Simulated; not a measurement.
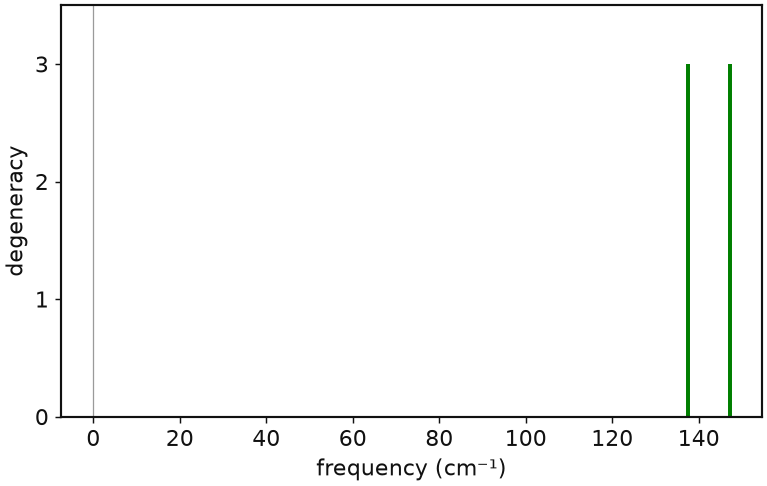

The picture above shows the zone-centre optical phonon frequencies (the three acoustic modes are left out) for In₂Au, space group Fm-3m (No. 225).

Starting cell:
```xyz
3
Lattice="0.0000 3.1660 3.1660 3.1660 0.0000 3.1660 3.1660 3.1660 0.0000" Properties=species:S:1:pos:R:3 pbc="T T T"
In    1.5830    1.5830    1.5830
In    4.7491    4.7491    4.7491
Au    0.0000    0.0000    0.0000
```

Computed with an electronic-structure code: harmonic phonon frequencies at the zone centre with atoms at rest in the given cell, without the long-range term of polar modes, the three translations left out, imaginary frequencies are negative; plane waves with PAW datasets, Γ-centred k mesh. Level: LDA, no spin polarisation.

```csv
setting,value
wave cutoff,420 eV
k mesh,12×12×12
occupations,Fermi–Dirac
smearing width,0.15 eV
pressure,6 GPa
phonon method,linear response
```

Is the structure dynamically stable by these modes?

No frequency is imaginary, so the structure is stable to these displacements (zone-boundary modes weren't tested here).

Where does the highest mode lie?

The highest mode lies at 147.2 cm⁻¹.

List the optical modes with their degeneracies.

137.6 (×3), 147.2 (×3) cm⁻¹.

Keep in mind: metal sensitive to the k mesh.

The LDA phonon run behind this took 72 s of wall time on one thread of Arm Neoverse V2, with a peak memory of 1.1 GiB. The command was `dft run input.yaml --threads 1 --pin off --max-ram 3072MiB --backend cpu --events-out ev --progress --plain --runs-dir out`. The host was shared with other jobs. The program was a development build.
